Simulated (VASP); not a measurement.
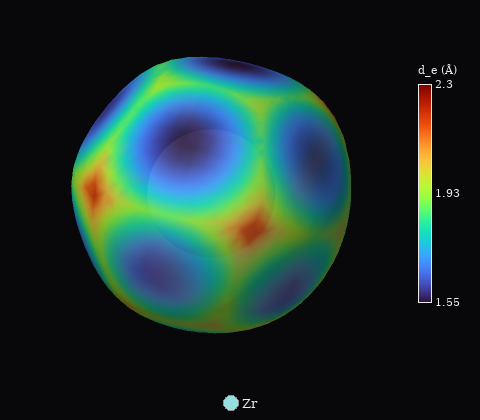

Hirshfeld surface computed for one Zr atom in Zr3Si in space group P6_3/mmc, coloured by d_e.

The surface is where the fragment's share of the procrystal density (the sum of the densities of spherically averaged neutral Hartree-Fock atoms) equals one half. d_i and d_e are the distances from the surface to the nearest nucleus inside and outside. From Rb on the atoms have core potentials, so only their outer electrons count.

Source of the atomic positions: a cell listed in the Materials Project, as set up for an electronic-structure calculation.

```
CELL_PARAMETERS angstrom
6.11738 0.00000 0.00000
-3.05869 5.29781 0.00000
0.00000 0.00000 4.97109
ATOMIC_POSITIONS crystal
Zr 0.17273 0.34547 0.25000
Zr 0.17273 0.82727 0.25000
Zr 0.65453 0.82727 0.25000
Zr 0.82727 0.65453 0.75000
Zr 0.82727 0.17273 0.75000
Zr 0.34547 0.17273 0.75000
Si 0.33333 0.66667 0.75000
Si 0.66667 0.33333 0.25000
```

### What is the shortest distance from the fragment to an atom outside it?

Zr–Zr, 2.95 Å.

### How is the surface shared among contacts (nearest atom inside ··· nearest atom outside)?

Zr···Zr 67 %, Zr···Si 33 %. The surface faces 12 neighbours with more than 2 % of its area each: 8 Zr + 4 Si.

### Give the size and shape of the surface.

It encloses about 13.3 Å³, has an area of about 27 Å² and a globularity of 1.00 (1 for a sphere).

The PBE single point behind this (8 atoms in its input) took 88 s on one MPI rank of Intel Xeon 6975P-C (Granite Rapids). The command was `mpirun -np 1 vasp_std > vasp.out`. The host was shared, so the time is rough.
